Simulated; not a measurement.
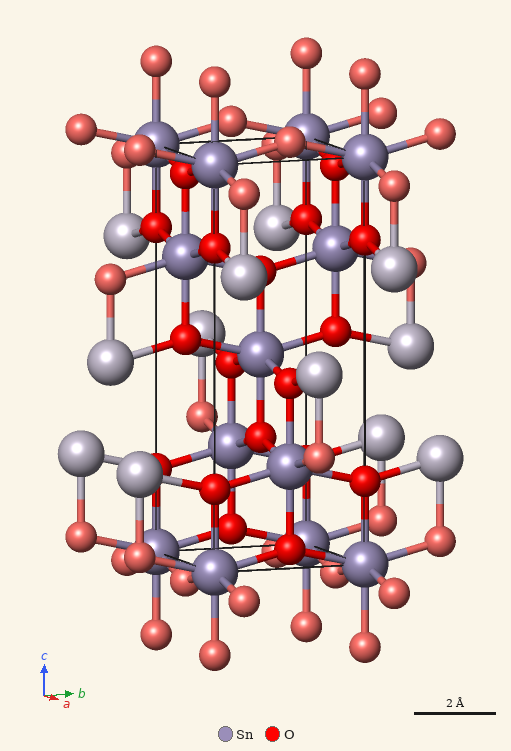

Drawn in the ball-and-stick manner and seen slightly off an axis. Lines trace the edges of the conventional unit cell. Neighbours across the faces are drawn wherever a bond reaches them, in fainter colours. Cell: a = 3.999 Å, b = 3.999 Å, c = 10.203 Å, α = 90.00°, β = 90.00°, γ = 90.00°.

Summary of the structure:

- The compound is SnO2.
- Space group: I4_1/amd (No. 141). Lattice: body-centred tetragonal.
- Prototype: anatase.
- In the cell are 4 Sn, 8 O, which makes 4 formula units.
- The Sn atoms are each bonded to six O at about 2.1 Å. Each O atom is coordinated by three Sn at about 2.1 Å.
- The bonds build a three-dimensional framework.

The structure comes from a structure listed in the Materials Project, with elements exchanged, so it need not be a known form of the compound. The structure drawn was relaxed with the program, DFT r2SCAN, scalar-relativistic, plane waves, PAW.

The r2SCAN cell relaxation behind this (6 atoms in its input) took 43 s of wall time on one thread of Intel Xeon 6975P-C (Granite Rapids), with a peak memory of 0.73 GiB. The host was shared, and the program was a development build.
